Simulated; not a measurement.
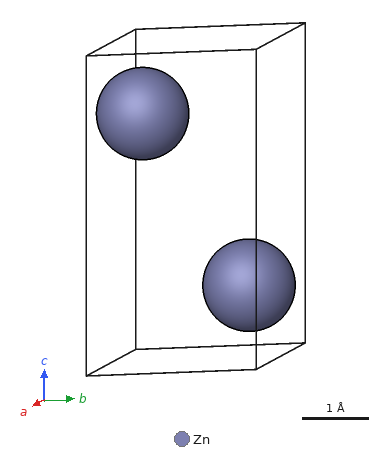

Crystal structure, spheres-only style, seen slightly off an axis. The edges of the conventional unit cell are marked.

Zn, space group P-1 (No. 2), a = 2.66 Å, b = 2.66 Å, c = 4.95 Å, α = 90.00°, β = 90.00°, γ = 120.00°.

The calculation used DFT PBE, scalar-relativistic, plane waves, PAW, with a kinetic-energy cutoff of 420 eV, k-grid 15×15×8, Gaussian smearing of 0.1 eV, no spin polarisation.

### Does it come out as a metal, or with a gap?

A metal: bands cross the Fermi level.

### Would the cell expand or shrink if it could?

The computed pressure is 1.1 GPa (compressed: it would expand). The stress isn't hydrostatic: its largest component is 4.4 GPa in size.

Provenance: a structure as deposited in the Crystallography Open Database. The cell was then strained or its atoms displaced on purpose. It was run through an electronic-structure code as a DFT input.

Time and hardware: the PBE single point behind this (2 atoms in its input) took 28 s of wall time on one thread (processor not recorded). The command was `dft run input.yaml --threads 1 --pin off --max-ram 1331MiB --backend cpu --events-out ev --progress --plain --runs-dir out`. The program was a development build.
